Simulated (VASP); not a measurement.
## Dielectric calculation, with input and output: ZrO$_{2}$

- system: ZrO$_{2}$ (P4₂/nmc, 6 atoms in the cell)
- method: Kohn-Sham DFT of a periodic cell, LDA, VASP PAW LDA potentials, recommended, no spin polarisation (VASP 6.6.1)

The structure derives from an entry of the Crystallography Open Database. It belongs to a series of runs on one base structure; here: grid = ENCUT=400 k=6x6x4 EDIFF=1e-08 PREC=Accurate LREAL=False SIGMA=0.01.

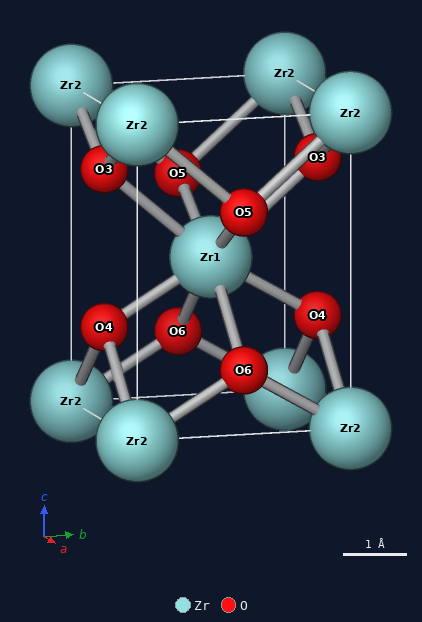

**Figure 1.** The structure as given in the input (ball-and-stick view of the cell of the calculation, seen slightly off an axis; atoms are numbered from 1 in the order of the input).

**INCAR**
```
PREC = Accurate ; ENCUT = 400
EDIFF = 1E-8 ; ISMEAR = 0
SIGMA = 0.01 ; LREAL = False
LASPH = True ; NELM = 100
ALGO = Normal ; ISIF = 2
LWAVE = False ; LCHARG = False
GGA = CA ; LEPSILON = True
```

**KPOINTS**
```
Automatic mesh
0
Gamma
  6 6 4
```

**POSCAR**
```
ZrO2
1.0
    3.5961000000      0.0000000000      0.0000000000
    0.0000000000      3.5961000000      0.0000000000
    0.0000000000      0.0000000000      5.1770000000
Zr O
2 4
Direct
    0.5000000000      0.5000000000      0.5000000000
    0.0000000000      0.0000000000      0.0000000000
    0.5000000000      0.0000000000      0.7970000000
    0.5000000000      0.0000000000      0.2970000000
    0.0000000000      0.5000000000      0.7030000000
    0.0000000000      0.5000000000      0.2030000000
```

Run as:
```bash
cat potpaw_LDA.64/Zr_sv/POTCAR potpaw_LDA.64/O/POTCAR > POTCAR
mpirun -np 1 vasp_std > vasp.out
```

**OSZICAR**
```
N       E                     dE             d eps       ncg     rms          rms(c)
DAV:   1     0.387525433961E+03    0.38753E+03   -0.24228E+04  1680   0.144E+03
DAV:   2    -0.493537828927E+02   -0.43688E+03   -0.42530E+03  2300   0.416E+02
DAV:   3    -0.734781581288E+02   -0.24124E+02   -0.24044E+02  2408   0.952E+01
DAV:   4    -0.746608010360E+02   -0.11826E+01   -0.11819E+01  2412   0.172E+01
DAV:   5    -0.746791429014E+02   -0.18342E-01   -0.18340E-01  2092   0.227E+00    0.368E+01
DAV:   6    -0.630396762438E+02    0.11639E+02   -0.66129E+01  1988   0.516E+01    0.163E+01
DAV:   7    -0.629540238489E+02    0.85652E-01   -0.45115E+00  2296   0.128E+01    0.857E+00
DAV:   8    -0.628654293054E+02    0.88595E-01   -0.34360E-01  1912   0.436E+00    0.991E-01
DAV:   9    -0.628622053642E+02    0.32239E-02   -0.60124E-02  2092   0.127E+00    0.449E-01
DAV:  10    -0.628615735350E+02    0.63183E-03   -0.17696E-02  1896   0.989E-01    0.229E-01
[... 237 further cycles ...]
RMM:  11    -0.809219671198E+00    0.32136E-04   -0.16745E-05  3879   0.104E-02    0.268E-03
RMM:  12    -0.809243786570E+00   -0.24115E-04   -0.99995E-06  3881   0.583E-03    0.160E-03
RMM:  13    -0.809254557398E+00   -0.10771E-04    0.24988E-05  3811   0.361E-03    0.421E-04
RMM:  14    -0.809256385310E+00   -0.18279E-05    0.10256E-05  3961   0.191E-03    0.574E-04
RMM:  15    -0.809260346133E+00   -0.39608E-05    0.13706E-05  3670   0.116E-03    0.205E-04
RMM:  16    -0.809264188724E+00   -0.38426E-05    0.30119E-06  3828   0.720E-04    0.330E-05
RMM:  17    -0.809263487525E+00    0.70120E-06    0.69498E-06  3214   0.405E-04    0.853E-05
RMM:  18    -0.809265007595E+00   -0.15201E-05    0.48120E-06  2990   0.301E-04    0.120E-05
RMM:  19    -0.809265480140E+00   -0.47254E-06    0.20998E-06  2389   0.192E-04    0.141E-05
RMM:  20    -0.809265258556E+00    0.22158E-06    0.20632E-06  1530   0.137E-04    0.788E-06
```

**Parts of OUTCAR**
```
PREC = Accurate
   ENCUT = 400
   EDIFF = 1E-8
   ISMEAR = 0
   LREAL = False
   LASPH = True
   NELM = 100
   ISIF = 2
   GGA = CA
   LEPSILON = True

 Found     30 irreducible k-points:

 Following reciprocal coordinates:
            Coordinates               Weight
  0.000000  0.000000  0.000000      1.000000
  0.166667  0.000000  0.000000      4.000000
  0.333333  0.000000  0.000000      4.000000
  0.500000  0.000000  0.000000      2.000000
  0.166667  0.166667  0.000000      4.000000
  0.333333  0.166667  0.000000      8.000000
   k-points           NKPTS =     30   k-points in BZ     NKDIM =     30   number of bands    NBANDS=     28
   number of dos      NEDOS =    301   number of ions     NIONS =      6
   total plane-waves  NPLWV =  20736
   dimension x,y,z NGX =    24 NGY =   24 NGZ =   36
   dimension x,y,z NGXF=    48 NGYF=   48 NGZF=   72
   ions per type =               2   4
   NGX,Y,Z   is equivalent  to a cutoff of  11.10, 11.10, 11.56 a.u.
   NGXF,Y,Z  is equivalent  to a cutoff of  22.19, 22.19, 23.12 a.u.
 SYSTEM =  unknown system
   PREC   = accura    normal or accurate (medium, high low for compatibility)
   ISTART =      0    job   : 0-new  1-cont  2-samecut
   ICHARG =      2    charge: 1-file 2-atom 10-const
   ISPIN  =      1    spin polarized calculation?
   LNONCOLLINEAR =      F non collinear calculations
   LSORBIT =      F    spin-orbit coupling
   LASPH  =      T    aspherical Exc in radial PAW
   ENCUT  =  400.0 eV  29.40 Ry    5.42 a.u.   5.86  5.86  8.44*2*pi/ulx,y,z
   NELM   =    100;   NELMIN=  2; NELMDL= -5     # of ELM steps
   EDIFF  = 0.1E-07   stopping-criterion for ELM
   LREAL  =      F    real-space projection
   EDIFFG = 0.1E-06   stopping-criterion for IOM
   NSW    =      0    number of steps for IOM
   IBRION =     -1    ionic relax: 0-MD 1-quasi-New 2-CG
   NFREE  =      0    steps in history (QN), initial steepest desc. (CG)
   ISIF   =      2    stress and relaxation
   ISYM   =      2    0-nonsym 1-usesym 2-fastsym
   POTIM  = 0.5000    time-step for ionic-motion
   TEBEG  =    0.0;   TEEND  =   0.0 temperature during run
   PSTRESS=    0.0 pullay stress
   NELECT =      48.0000    total number of electrons
   NUPDOWN=      -1.0000    fix difference up-down
   EMIN   =  10.00;   EMAX   =-10.00  energy-range for DOS
   EFERMI =   0.00;   METHOD = LEGACY
   ISMEAR =     0;   SIGMA  =   0.01  broadening in eV -4-tet -1-fermi 0-gaus
   EFERMI_NEDOS =   21; number of points for ismear=-14 and -15
   IALGO  =     38    algorithm
   IMIX   =      4    mixing-type and parameters
     AMIX     =   0.40;   BMIX     =  1.00
     AMIX_MAG =   1.60;   BMIX_MAG =  1.00
  volume/ion in A,a.u.               =      11.16        75.30
  Fermi-wavevector in a.u.,A,eV,Ry     =   1.465237  2.768897 29.210631  2.146921
  Thomas-Fermi vector in A             =   2.581118
   LORBIT       =      0    0 simple, 1 ext, 2 COOP (PROOUT), +10 PAW based schemes
   GGA     = CA    functional components
   LHFCALC =     F    Hartree Fock is set to
   AEXX    =    0.0000 exact exchange contribution
   IVDW    =     0    specifies the selected vdW correction
   LEPSILON=     T    determine dielectric tensor
   LRPA    =     F    only Hartree local field effects (RPA)
 non-spin polarized calculation
 Gauss-broadening in eV      SIGMA  =   0.01
  energy-cutoff  :      400.00
  volume of cell :       66.95
 maximum number of plane-waves:      1232
 NGX is ok and might be reduce to    24
   NGX = 11   NGY = 11   NGZ = 17

--------------------------------------- Ionic step        1  -------------------------------------------

 number of electron      47.9999968 magnetization

 E-fermi :   6.2414     XC(G=0): -12.1862     alpha+bet :-15.4904

 val. band max:        6.1612879735   @ k =   0.1667   0.1667   0.0000
 cond. band min:      10.0703193725   @ k =   0.0000   0.0000   0.0000
 fundamental gap:      3.9090313990
 Fermi energy:         6.2413869211

 k-point     1 :       0.0000    0.0000    0.0000
  band No.  band energies     occupation
      1     -40.9047      2.00000
      2     -40.8465      2.00000
      3     -19.6528      2.00000
      4     -19.1009      2.00000
      5     -19.1009      2.00000
      6     -18.9627      2.00000
      7     -18.9384      2.00000
      8     -18.9384      2.00000
      9     -11.1520      2.00000
     10      -9.8674      2.00000
     11      -9.1551      2.00000
     12      -8.8306      2.00000
     13       1.0645      2.00000
     14       1.4293      2.00000
     15       1.5793      2.00000
     16       1.5793      2.00000
     17       3.6724      2.00000
     18       3.6724      2.00000
     19       4.8904      2.00000
     20       4.8904      2.00000
     21       5.6047      2.00000
     22       6.0421      2.00000
     23       6.0421      2.00000
     24       6.0561      2.00000
     25      10.0703      0.00000
     26      10.5681      0.00000
     27      11.2084      0.00000
     28      11.3661      0.00000

 k-point     2 :       0.1667    0.0000    0.0000
  band No.  band energies     occupation
      1     -40.8964      2.00000
      2     -40.8459      2.00000
      3     -19.5906      2.00000
      4     -19.2140      2.00000
      5     -19.0854      2.00000
      6     -19.0722      2.00000
      7     -18.9810      2.00000
      8     -18.9445      2.00000
      9     -10.8868      2.00000
     10      -9.7581      2.00000
     11      -9.2111      2.00000
     12      -8.9470      2.00000
     13       1.0771      2.00000
     14       1.5520      2.00000
     15       1.7632      2.00000
     16       2.2935      2.00000
     17       3.3597      2.00000
     18       3.6676      2.00000
     19       4.6257      2.00000
     20       4.7799      2.00000
     21       5.4967      2.00000
     22       5.5349      2.00000
     23       5.9775      2.00000
     24       6.1157      2.00000
     25      10.5276      0.00000
     26      10.7340      0.00000
     27      11.0731      0.00000
     28      11.3940      0.00000

 k-point     3 :       0.3333    0.0000    0.0000
  band No.  band energies     occupation
      1     -40.8770      2.00000
      2     -40.8478      2.00000
      3     -19.4459      2.00000
      4     -19.4137      2.00000
      5     -19.3132      2.00000
      6     -19.0636      2.00000
      7     -19.0462      2.00000
      8     -18.9646      2.00000
      9     -10.3129      2.00000
     10      -9.6595      2.00000
     11      -9.3018      2.00000
     12      -9.1496      2.00000
     13       1.5756      2.00000
     14       1.7711      2.00000
     15       2.2910      2.00000
     16       2.9072      2.00000
     17       3.6053      2.00000
     18       3.7307      2.00000
     19       3.9464      2.00000
     20       4.2215      2.00000
     21       4.6545      2.00000
     22       5.3673      2.00000
     23       5.9293      2.00000
     24       6.1553      2.00000
     25      10.6738      0.00000
     26      10.7253      0.00000
     27      11.1950      0.00000
     28      11.4650      0.00000

 k-point     4 :       0.5000    0.0000    0.0000
  band No.  band energies     occupation
      1     -40.8580      2.00000
      2     -40.8580      2.00000
      3     -19.4900      2.00000
      4     -19.4900      2.00000
      5     -19.2170      2.00000
      6     -19.2170      2.00000
      7     -19.0007      2.00000
      8     -19.0007      2.00000
      9      -9.8434      2.00000
     10      -9.8434      2.00000
     11      -9.2802      2.00000
     12      -9.2802      2.00000
     13       1.8446      2.00000
     14       1.8446      2.00000
     15       3.0761      2.00000
     16       3.0761      2.00000
     17       3.4227      2.00000
     18       3.4227      2.00000
     19       4.0213      2.00000
     20       4.0213      2.00000
     21       4.7136      2.00000
     22       4.7136      2.00000
     23       6.0547      2.00000
     24       6.0547      2.00000
     25      10.5013      0.00000
     26      10.5013      0.00000
     27      11.4761      0.00000
     28      11.4761      0.00000

 k-point     5 :       0.1667    0.1667    0.0000
  band No.  band energies     occupation
      1     -40.8887      2.00000
      2     -40.8449      2.00000
      3     -19.5329      2.00000
      4     -19.2689      2.00000
      5     -19.1547      2.00000
      6     -19.1284      2.00000
      7     -18.9949      2.00000
      8     -18.9931      2.00000
      9     -10.6285      2.00000
     10      -9.6301      2.00000
     11      -9.2730      2.00000
     12      -9.0635      2.00000
     13       1.2389      2.00000
     14       1.7084      2.00000
     15       1.9088      2.00000
     16       2.7341      2.00000
     17       2.9615      2.00000
     18       3.9006      2.00000
     19       3.9570      2.00000
     20       4.6013      2.00000
     21       5.2216      2.00000
     22       5.8580      2.00000
     23       6.0332      2.00000
     24       6.1613      2.00000
     25      10.7241      0.00000
     26      10.9423      0.00000
     27      11.0850      0.00000
     28      11.3617      0.00000

 k-point     6 :       0.3333    0.1667    0.0000
  band No.  band energies     occupation
      1     -40.8707      2.00000
      2     -40.8454      2.00000
      3     -19.4477      2.00000
      4     -19.4168      2.00000
      5     -19.3521      2.00000
      6     -19.1218      2.00000
      7     -19.0503      2.00000
      8     -19.0292      2.00000
      9     -10.0718      2.00000
     10      -9.4975      2.00000
     11      -9.3825      2.00000
     12      -9.2516      2.00000
     13       1.8032      2.00000
     14       1.9824      2.00000
     15       2.2255      2.00000
     16       2.4066      2.00000
     17       2.9897      2.00000
     18       3.9669      2.00000
     19       4.0185      2.00000
     20       4.2052      2.00000
     21       5.1667      2.00000
     22       5.6859      2.00000
     23       5.9037      2.00000
     24       6.1470      2.00000
     25      10.8366      0.00000
     26      10.9599      0.00000
     27      11.2391      0.00000
     28      11.3302      0.00000

 [... further k-points ...]

  FORCE on cell =-STRESS in cart. coord.  units (eV):
  Direction    XX          YY          ZZ          XY          YZ          ZX
  --------------------------------------------------------------------------------------
  -------------------------------------------------------------------------------------
  Total       -5.3234920     -5.3234920     -4.9729819      0.0000000      0.0000000      0.0000000
  in kB     -127.3988480   -127.3988480   -119.0106358      0.0000000      0.0000000      0.0000000
  external PRESSURE =    -124.6027772 kB  Pullay stress =       0.0000000 kB

 VOLUME and BASIS-vectors are now :
 -----------------------------------------------------------------------------
  energy-cutoff  :      400.00
  volume of cell :       66.95
      direct lattice vectors                 reciprocal lattice vectors
     3.596100000  0.000000000  0.000000000     0.278079030  0.000000000  0.000000000
     0.000000000  3.596100000  0.000000000     0.000000000  0.278079030  0.000000000
     0.000000000  0.000000000  5.177000000     0.000000000  0.000000000  0.193162063

 POSITION                                       TOTAL-FORCE (eV/Angst)
 -----------------------------------------------------------------------------------
      1.79805      1.79805      2.58850        -0.000000     -0.000000      0.000000
      0.00000      0.00000      0.00000        -0.000000      0.000000      0.000000
      1.79805      0.00000      4.12607         0.000000      0.000000      0.060600
      1.79805      0.00000      1.53757         0.000000      0.000000      0.060600
      0.00000      1.79805      3.63943        -0.000000      0.000000     -0.060600
      0.00000      1.79805      1.05093        -0.000000     -0.000000     -0.060600
 -----------------------------------------------------------------------------------
    total drift:                                0.000000      0.000000     -0.000000

  FREE ENERGIE OF THE ION-ELECTRON SYSTEM (eV)
  ---------------------------------------------------
  free  energy   TOTEN  =       -62.8613886668 eV

  energy  without entropy=      -62.8613886668  energy(sigma->0) =      -62.86138867

 HEAD OF MICROSCOPIC STATIC DIELECTRIC TENSOR (INDEPENDENT PARTICLE, excluding Hartree and local field effects)
 ------------------------------------------------------
           5.996391     0.000000     0.000000
           0.000000     5.996391     0.000000
           0.000000     0.000000     5.447534
 ------------------------------------------------------

 Free energy of the ion-electron system (eV)
  ---------------------------------------------------
  ---------------------------------------------------
  free energy    TOTEN  =        -0.92274993 eV

  energy without entropy =       -0.92274993

------------------------ aborting loop because EDIFF is reached ----------------------------------------

--------------------------------------- Ionic step        2  -------------------------------------------

------------------------ aborting loop because EDIFF is reached ----------------------------------------

--------------------------------------- Ionic step        3  -------------------------------------------

 Free energy of the ion-electron system (eV)
  ---------------------------------------------------
  ---------------------------------------------------
  free energy    TOTEN  =        -0.80926526 eV

  energy without entropy =       -0.80926526

------------------------ aborting loop because EDIFF is reached ----------------------------------------

 PIEZOELECTRIC TENSOR FIELD DIRECTION 3  (e Angst)
 -----------------------------------------------------------------------------
     0.00071  0.00000  0.00000           ( -0.00001  0.00000  0.00000)
     0.00000  0.00071  0.00000           (  0.00000 -0.00001  0.00000)
     0.00000  0.00000 -0.00072           (  0.00000  0.00000 -0.00006)

 PIEZOELECTRIC TENSOR FIELD DIRECTION 3  (C/m^2)
 -----------------------------------------------------------------------------
     0.00017  0.00000  0.00000
     0.00000  0.00017  0.00000
     0.00000  0.00000 -0.00017

 MACROSCOPIC STATIC DIELECTRIC TENSOR (including local field effects in DFT)
 ------------------------------------------------------
           5.788085     0.000000    -0.000000
           0.000000     5.788085     0.000000
           0.000000     0.000000     5.192878
 ------------------------------------------------------

 PIEZOELECTRIC TENSOR (including local field effects)  for field in x, y, z        (e  Angst)
          XX          YY          ZZ          XY          YZ          ZX
  --------------------------------------------------------------------------------
  x    -0.00000     0.00000     0.00000     0.00000     0.00000     0.00000
  y     0.00000     0.00000    -0.00000     0.00000     0.00000     0.00000
  z     0.00000     0.00000     0.00000     0.00000     0.00000     0.00000

 PIEZOELECTRIC TENSOR (including local field effects)  for field in x, y, z        (C/m^2)
          XX          YY          ZZ          XY          YZ          ZX
  --------------------------------------------------------------------------------
  x    -0.00000     0.00000     0.00000     0.00000     0.00000     0.00000
  y     0.00000     0.00000    -0.00000     0.00000     0.00000     0.00000
  z     0.00000     0.00000     0.00000     0.00000     0.00000     0.00000

 BORN EFFECTIVE CHARGES (including local field effects) (in |e|, cummulative output)
 ---------------------------------------------------------------------------------
 ion    1
    1     5.73986     0.00000     0.00000
    2     0.00000     5.73986     0.00000
    3     0.00000     0.00000     4.97173
 ion    2
    1     5.73986     0.00000     0.00000
    2     0.00000     5.73986     0.00000
    3     0.00000     0.00000     4.97173
 ion    3
    1    -3.60567     0.00000    -0.00000
    2     0.00000    -2.13419     0.00000
    3     0.00000     0.00000    -2.48587
 ion    4
    1    -2.13419     0.00000     0.00000
    2     0.00000    -3.60567     0.00000
    3     0.00000     0.00000    -2.48587
 ion    5
    1    -3.60567     0.00000    -0.00000
    2     0.00000    -2.13419     0.00000
    3     0.00000     0.00000    -2.48587
 ion    6
    1    -2.13419     0.00000     0.00000
    2     0.00000    -3.60567     0.00000
    3     0.00000     0.00000    -2.48587
```

**CONTCAR**
```
ZrO2
   1.00000000000000
     3.5960999999999999    0.0000000000000000    0.0000000000000000
     0.0000000000000000    3.5960999999999999    0.0000000000000000
     0.0000000000000000    0.0000000000000000    5.1769999999999996
  Zr              O
     2     4
Direct
     0.5000000000000000    0.5000000000000000    0.5000000000000000
     0.0000000000000000    0.0000000000000000    0.0000000000000000
     0.5000000000000000    0.0000000000000000    0.7969999999999970
     0.5000000000000000    0.0000000000000000    0.2969999999999970
     0.0000000000000000    0.5000000000000000    0.7030000000000030
     0.0000000000000000    0.5000000000000000    0.2030000000000030

  0.00000000E+00  0.00000000E+00  0.00000000E+00
  0.00000000E+00  0.00000000E+00  0.00000000E+00
  0.00000000E+00  0.00000000E+00  0.00000000E+00
  0.00000000E+00  0.00000000E+00  0.00000000E+00
  0.00000000E+00  0.00000000E+00  0.00000000E+00
  0.00000000E+00  0.00000000E+00  0.00000000E+00
```

**Key numbers**

```csv
quantity,value
outcome,converged
space group (tolerance 0.01 Å),P4₂/nmc (137)
electrons treated,48
Fermi energy of the self-consistent step,6.241 eV
gap on the k-point mesh,3.91 eV
"ε∞ (xx, yy, zz)","5.79, 5.79, 5.19"
hardware,"1 thread of Intel Xeon (Sapphire Rapids), 64 GiB of memory available, shared host"
wall time,6.2 min
peak memory,0.26 GiB
```

**Remarks**

Settings chosen away from the usual ones: grid = ENCUT=400 k=6x6x4 EDIFF=1e-08 PREC=Accurate LREAL=False SIGMA=0.01. The settings depart from the standard set-up of this series, which can bear on the numbers.
